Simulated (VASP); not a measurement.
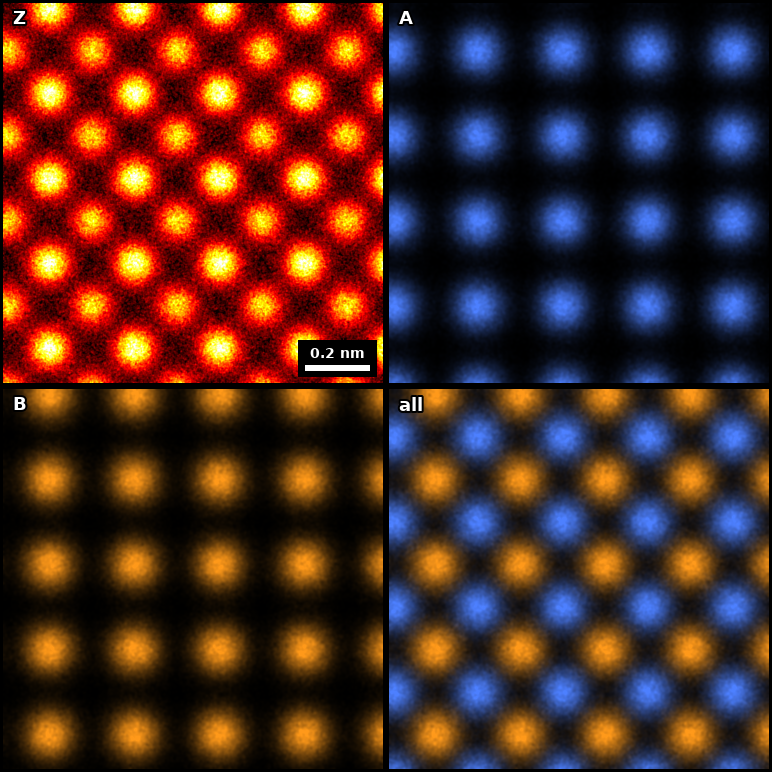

FeSi₂ (P4/mmm, No. 123) along [001]. Panel Z: Simulation: incoherent imaging, intensity Z^1.7 per atom, probe width 0.94 Å, thin sample. The probe carries 25 % of its weight in a tail 2.5 times as wide. The display is stretched by a gamma of 0.8; percentages refer to the linear signal. Shot noise was added. The other panels are simulated element maps (the number of atoms of one element along the beam, blurred by 1.2 Å, with counting noise; each on its own scale, no channelling); the last overlays them. Structure: an entry of the Crystallography Open Database, as set up for an electronic-structure calculation.

```cif
data_structure
_symmetry_space_group_name_H-M 'P4/mmm'
_symmetry_Int_Tables_number 123
_cell_length_a 2.6840
_cell_length_b 2.6840
_cell_length_c 5.1280
_cell_angle_alpha 90.000
_cell_angle_beta 90.000
_cell_angle_gamma 90.000
_cell_volume 36.94
loop_
_atom_site_label
_atom_site_type_symbol
_atom_site_symmetry_multiplicity
_atom_site_Wyckoff_symbol
_atom_site_fract_x
_atom_site_fract_y
_atom_site_fract_z
_atom_site_occupancy
Fe1 Fe 1 a 0.00000 0.00000 0.00000 1
Si1 Si 2 h 0.50000 0.50000 0.73000 1
```

Question: Which element does each lettered map show?

Answer: A: Si, B: Fe. The projected cell (2.68 × 2.68 Å, 90°) holds 2 columns: 1 of Fe and 1 of Si. No column is shared by two of the mapped elements.

Cost: the PBE single point behind this (3 atoms in its input) took 90 s (wall time) on one MPI rank of Intel Xeon Platinum 8488C (Sapphire Rapids). The command was `mpirun -np 1 vasp_std > vasp.out`. The host was shared with other jobs, which can slow a run.
